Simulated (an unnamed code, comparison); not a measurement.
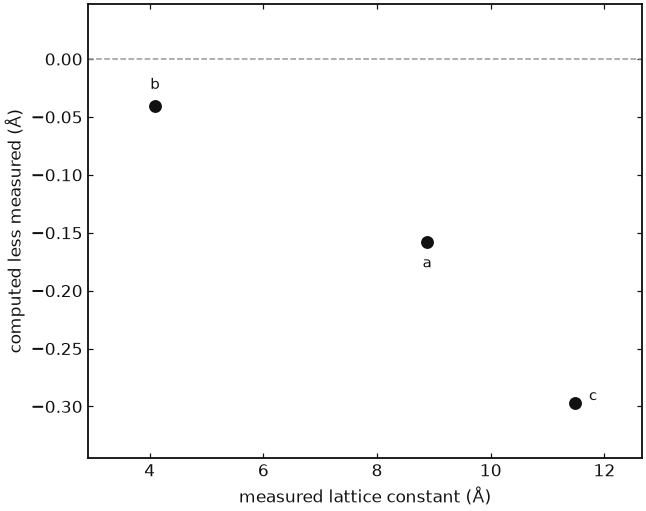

How it was computed, with the unnamed code: density functional and related methods for the ideal system with static nuclei, beside a published experiment.

measurement temperature 300 K; method LDA; wave cutoff 420 eV; k mesh 4x10x4.

Figure. Comparison of calculated and measured values of the lattice constant for NiBi₃ (orthorhombic NiBi3), space group Pnma (No. 62). The deviations are plotted against the measured values.

The measurement: powder XRD, Rietveld refinement; bulk crystal.

The mean deviation, computed less measured, is −0.17 Å and the mean absolute deviation 0.17 Å; every computed value is too low. The largest miss is that of c: 11.19 computed against 11.49 Å measured. The values, computed (measured): a 8.72 (8.88); b 4.06 (4.10); c 11.19 (11.49).

Note: about the measurement of a: room-temperature value; about 1% residual Bi flux in the powder pattern; same axis in the same Pnma setting; measured at 300 K, computed with static nuclei; about the measurement of b: room-temperature value; about 1% residual Bi flux in the powder pattern; same axis, the short one along the chains, in the same Pnma setting; measured at 300 K, computed with static nuclei; about the measurement of c: room-temperature value; about 1% residual Bi flux in the powder pattern; same axis, the longest one, in the same Pnma setting; measured at 300 K, computed with static nuclei.

Notes kept with the whole set of runs made for this paper; some concern runs or levels that aren't shown here:
- Cells, moduli and phonons were computed without spin-orbit coupling.
- Plain PBE (with or without D3, U or spin-orbit coupling) is not among the levels shown.
- r2SCAN is not among the levels shown.

Cost: 5 of the runs behind this (unnamed code; inputs of 16 atoms) needed 7.7 s to 6.3 min of wall time each (median 99 s), on 8 threads of Arm Neoverse V1 or Arm Neoverse V2. For example: LDA single point, 8.4 s; LDA cell relaxation (2 runs), 99 s to 6.3 min each. Launch command: `dft run input.yaml --threads 8 --pin off --max-ram 22528MiB --backend cpu --events-out ev --progress --plain --runs-dir out`. This isn't a like-for-like benchmark. The hosts were shared, so the times are rough. The unnamed code was a development build.
